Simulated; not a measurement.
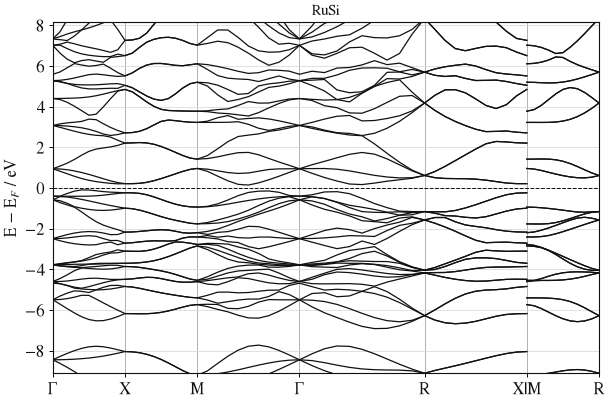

Band structure. Energies are counted from the Fermi level.

What lattice type does the k path imply?

A simple cubic lattice: the path Γ–X–M–Γ–R–X|M–R runs through the special points of its Brillouin zone.

System: RuSi, space group P2_13, 8 atoms in the cell; cubic a = 4.709 Å.

Method: PBE, built-in PAW, no spin polarisation, no spin-orbit coupling, 6×6×6 k mesh, 420 eV cutoff, Fermi-Dirac smearing of 0.05 eV.

Metal, semiconductor or insulator, and what is the gap?

A semiconductor. The gap along this path is 0.24 eV and indirect, from the valence-band top between Γ and X to the conduction-band bottom between M and Γ; the smallest direct gap is 0.36 eV, between M and Γ. At X the lowest conduction band lies only 0.07 eV higher.

What are the direct gaps at M, R and Γ?

The direct gaps are 1.90 eV at M, 1.77 eV at R and 1.35 eV at Γ.

How much do the top valence band and the lowest conduction band disperse along the path?

The top valence band spans 1.1 eV and the lowest conduction band 0.8 eV.

LDA, GGA and most meta-GGA functionals understate gaps. The cell is at 4 GPa in this functional. The cell comes from a database of computed structures, and whether it is the stable form of this composition wasn't checked.

The PBE band structure behind this (8 atoms in its input) took 18 s (wall time) on 4 threads of Intel Xeon at 2.5 GHz (Skylake/Cascade Lake), with a peak memory of 0.58 GiB. The command was `dft run input.yaml --threads 4 --pin off --max-ram 11264MiB --backend cpu --events-out ev --progress --plain --runs-dir out`. The host was shared, and the program was a development build.
